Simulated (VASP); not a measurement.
## A series of single points on TiMo

System: TiMo (Cmmm, 2 atoms in the cell).
Method: Kohn-Sham DFT of a periodic cell, PBE, VASP PAW PBE potentials, recommended, no spin polarisation (VASP 6.6.1).

The 7 runs differ only in the geometry, by an even scaling of the cell at fixed fractional positions. The structure derives from a Materials Project entry.

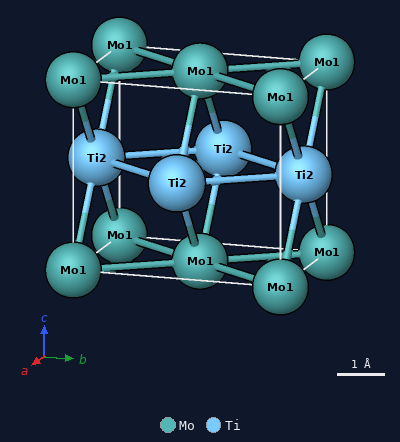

Figure 1. The structure of run 4 (ball-and-stick view of the cell 2 times as large as that of the calculation, set on its symmetry axes, seen slightly off an axis; atoms are numbered from 1 in the order of the input).

**INCAR of run 4**
```
  PREC = Accurate
  ENCUT = 520
  EDIFF = 1E-7
  ISMEAR = -1
  SIGMA = 0.05
  LREAL = F
  LASPH = T
  NELM = 60
  ALGO = Normal
  ISIF = 2
  LWAVE = F
  LCHARG = F
  GGA = PE
  NBANDS = 20
```

**KPOINTS of run 4**
```
Automatic mesh
0
Gamma
  10 10 6
```

**POSCAR of run 4**
```
TiMo
1.0
    1.5935720000     -2.3604228448      0.0000000000
    1.5935720000      2.3604228448      0.0000000000
    0.0000000000      0.0000000000      4.2507215034
Mo Ti
1 1
Direct
    0.0000000000      0.0000000000      0.0000000000
    0.5000000000      0.5000000000      0.5000000000
```

Command:
```bash
cat potpaw_PBE.64/Mo_sv/POTCAR potpaw_PBE.64/Ti_sv/POTCAR > POTCAR
mpirun -np 1 vasp_std > vasp.out
```

Lattice vectors (Å) and fractional positions of run 4:
```
   1.593572   -2.360423    0.000000
   1.593572    2.360423    0.000000
   0.000000    0.000000    4.250722
Mo  0.000000  0.000000  0.000000
Ti  0.500000  0.500000  0.500000
```

Run 6 has the same physical settings and fractional positions; its lattice vectors (Å) are:
```
   1.614542   -2.391485    0.000000
   1.614542    2.391485    0.000000
   0.000000    0.000000    4.306658
```

**Results, with one run withheld**

```tsv
run	volume per atom (Å³)	free energy per atom, from the lowest run given (meV)	pressure (GPa)
1	15.030	33.65	11.90
2	15.350	14.26	7.46
3	15.669	3.31	3.44
4	15.989	0.00	−0.21
5	16.309	3.63	−3.52
6	16.629	?	?
7	16.948	29.23	−9.26
```

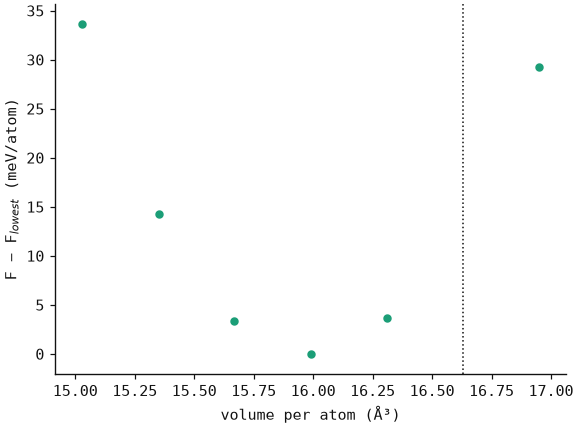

Figure 2. Free energy per atom of the runs given; the dotted line marks run 6.

Estimate the energy of run 6 from the others.

A cubic polynomial in V^(−2/3) (the Birch–Murnaghan form), fitted to the 6 runs given, misses them by at most 0.01 meV per atom. With x = V^(−2/3) − 0.15840 Å⁻², it reads F = 0.44103 + 1190.8 x + 7.8625e+05 x² − 4.993e+05 x³ (meV per atom). At run 6 it gives 13.59 meV per atom, and the run itself gives 13.57. The slope of the fit gives a pressure −dF/dV of −6.47 GPa there, and the run prints −6.53 GPa. The two needn't agree exactly: the fit is approximate, and the printed stress carries an error of its own. The fit has its minimum at 15.977 Å³ per atom, where V d²F/dV² gives 174 GPa. Cell shape and fractional positions are held, so this is the stiffness under even scaling; the relaxed bulk modulus wasn't computed.

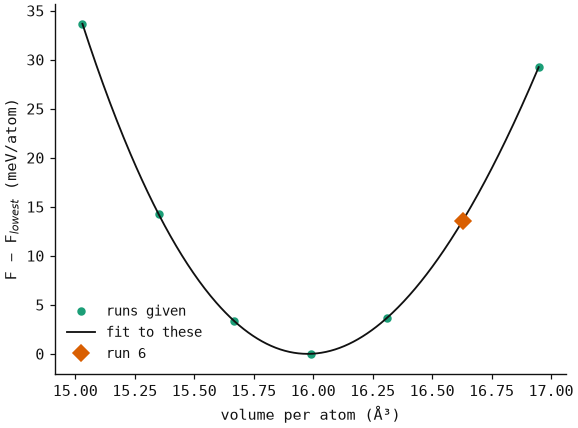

Figure 3. The fit and the withheld run.

**OSZICAR and lines of OUTCAR (run 6)**
```
N       E                     dE             d eps       ncg     rms          rms(c)
DAV:   1     0.280069357524E+03    0.28007E+03   -0.13830E+04  4968   0.150E+03
DAV:   2    -0.112387667165E+01   -0.28119E+03   -0.27355E+03  5244   0.443E+02
DAV:   3    -0.199766511130E+02   -0.18853E+02   -0.18370E+02  8748   0.995E+01
DAV:   4    -0.207027111734E+02   -0.72606E+00   -0.72291E+00  5584   0.156E+01
DAV:   5    -0.207223871678E+02   -0.19676E-01   -0.19675E-01  6688   0.213E+00    0.142E+01
DAV:   6    -0.199967043365E+02    0.72568E+00   -0.13917E+01  5428   0.284E+01    0.986E+00
DAV:   7    -0.191937011021E+02    0.80300E+00   -0.12828E+01  5816   0.312E+01    0.416E+00
DAV:   8    -0.189042978087E+02    0.28940E+00   -0.12168E+00  5452   0.784E+00    0.142E+00
DAV:   9    -0.189130141445E+02   -0.87163E-02   -0.11062E-01  6652   0.206E+00    0.813E-01
DAV:  10    -0.189109485863E+02    0.20656E-02   -0.16795E-02  5584   0.125E+00    0.156E-01
DAV:  11    -0.189107875289E+02    0.16106E-03   -0.30863E-04  6028   0.178E-01    0.105E-01
DAV:  12    -0.189107108315E+02    0.76697E-04   -0.22548E-04  5592   0.994E-02    0.382E-02
DAV:  13    -0.189106970059E+02    0.13826E-04   -0.53247E-05  5704   0.555E-02    0.662E-03
DAV:  14    -0.189106976296E+02   -0.62365E-06   -0.24086E-06  5492   0.125E-02    0.250E-03
DAV:  15    -0.189106977970E+02   -0.16743E-06   -0.15108E-07  4584   0.306E-03    0.703E-04
DAV:  16    -0.189106978182E+02   -0.21222E-07   -0.28083E-08  2600   0.177E-03
   1 F= -.18910698E+02 E0= -.18901093E+02  d E =-.192092E-01
[... from OUTCAR:]
  free energy    TOTEN  =       -18.91069782 eV
  energy without entropy =      -18.89148866  energy(sigma->0) =      -18.90109324
 E-fermi :   9.7737     XC(G=0): -12.3647     alpha+bet :-17.8414
  free  energy   TOTEN  =       -18.9106978182 eV
  energy  without entropy=      -18.8914886574  energy(sigma->0) =      -18.90109324
```

Wall times with 2 atoms in the input: PBE single point, 40 s; PBE equation of state (5 runs), 37 to 52 s each. They ran on one MPI rank of Intel Xeon Platinum 8488C (Sapphire Rapids). This isn't a like-for-like benchmark. The hosts were shared with other jobs.
